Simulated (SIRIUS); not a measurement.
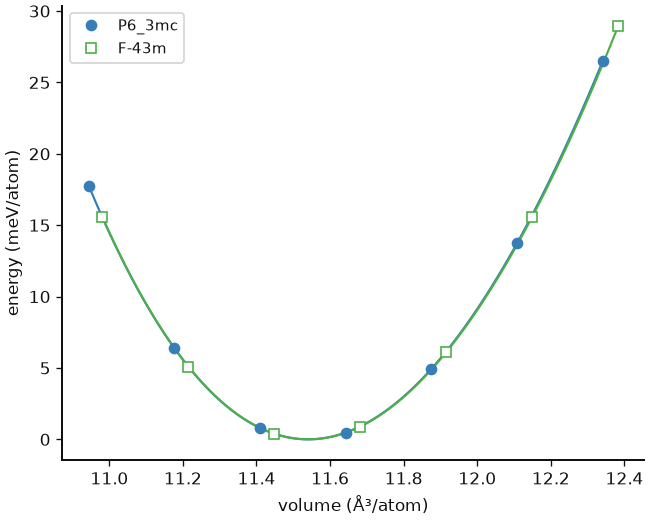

Caption: Energy against volume, with one curve for each structure, for BP. Each energy curve has its own zero, so the curves don't rank the structures.

Settings that differ: P6_3mc: k mesh 10×10×5; F-43m: k mesh 10×10×10.

The fitted equilibrium volumes, smallest first, are P6_3mc 11.540, F-43m 11.541 Å³/atom. The fitted bulk moduli, smallest first, are F-43m 169.4, P6_3mc 170.0 GPa.

Computed with SIRIUS 7.12.0: all-electron LAPW DFT, no spin polarisation; energies at scaled volumes of the given cell, shape and fractions fixed, counted from the fit's minimum, third-order Birch-Murnaghan fit. Level: PBEsol.

- occupations: Fermi–Dirac
- smearing width: 0.05 eV
- potentials: all electron FP LAPW

Caveats: the atomic fractions, and in a volume scan the shape, are frozen while scaling, which makes layered, chain and framework solids too stiff.

Of two timed runs behind this (PBEsol equation of state; inputs of 2 to 4 atoms), the shorter took 7.7 min of wall time and the longer 9 min, on one thread of Intel Xeon 6975P-C (Granite Rapids) or Intel Xeon at 2.5 GHz (Skylake/Cascade Lake). The hosts were shared with other jobs, which can slow a run.
